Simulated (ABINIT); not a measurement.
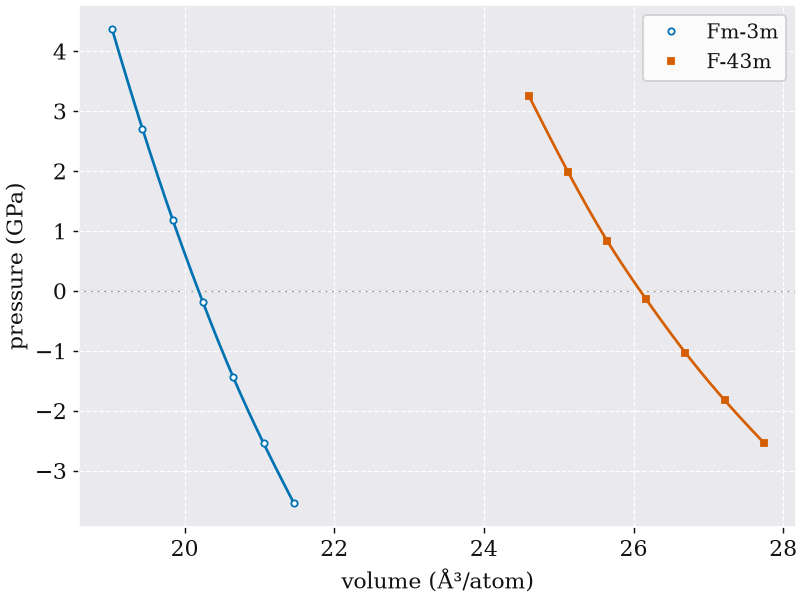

Method: plane-wave DFT, no spin polarisation; energies at scaled volumes of the given cell, shape and fractions fixed, counted from the fit's minimum, third-order Birch-Murnaghan fit (ABINIT 10.8.3). Level: PBEsol.

```json
{"setting": "k mesh", "value": "8×8×8"}
{"setting": "occupations", "value": "Fermi–Dirac"}
{"setting": "smearing width", "value": "0.05 eV"}
{"setting": "potentials", "value": "JTH PAW PBE v2.0"}
{"setting": "wave cutoff", "value": "517 eV"}
```

**Figure.** Pressure against volume, with one curve for each structure, for MgSe.

The fitted equilibrium volumes, smallest first, are Fm-3m 20.261, F-43m 26.162 Å³/atom. The fitted bulk moduli, smallest first, are F-43m 47.2, Fm-3m 65.9 GPa. For Fm-3m, the pressure falls from 4.37 GPa at volume 19.03 Å³/atom to −3.54 GPa at 21.46 Å³/atom, and changes sign near 20.19 Å³/atom. For F-43m, the pressure falls from 3.26 GPa at volume 24.60 Å³/atom to −2.53 GPa at 27.74 Å³/atom, and changes sign near 26.09 Å³/atom.

Caveats: pressures at fixed basis lie under the slope of the energies.

Input of one of the runs behind the figure:
```
ndtset 7
getwfk -1
scalecart1 3*0.9795861087
scalecart2 3*0.9864848297
scalecart3 3*0.9932883884
scalecart4 3*1.0000000000
scalecart5 3*1.0066227096
scalecart6 3*1.0131594038
scalecart7 3*1.0196128224

pp_dirpath "./"
pseudos "Se.GGA_PBE-JTH.xml, Mg.GGA_PBE-JTH.xml"

acell 4.1986978108 4.1986978108 4.1986978108 Angstrom
rprim
     0.0000000000     0.7071067812     0.7071067812
     0.7071067812     0.0000000000     0.7071067812
     0.7071067812     0.7071067812     0.0000000000
ntypat 2
znucl 34 12
natom 2
typat 1 2
xred
     0.7500000000     0.7500000000     0.7500000000
     0.0000000000     0.0000000000     0.0000000000

ecut 19.0
pawecutdg 38.0
pawxcdev 0

kptopt 1
ngkpt 8 8 8
nshiftk 1
shiftk 0.0 0.0 0.0

ixc -116133

nband 12
occopt 3
tsmear 0.05 eV

nstep 100
tolvrs 1.0e-9

iomode 3
prtwf 1
prtden 0
prteig 0
prtebands 0
enunit 1
```

Command:
```bash
abinit run.abi > log 2>&1
```

Of two timed runs behind this (PBEsol equation of state; inputs of 2 atoms), the shorter took 85 s of wall time and the longer 1.9 min, on one thread of Arm Neoverse V1 or Arm Neoverse V2. The hosts were shared, so the times are rough.
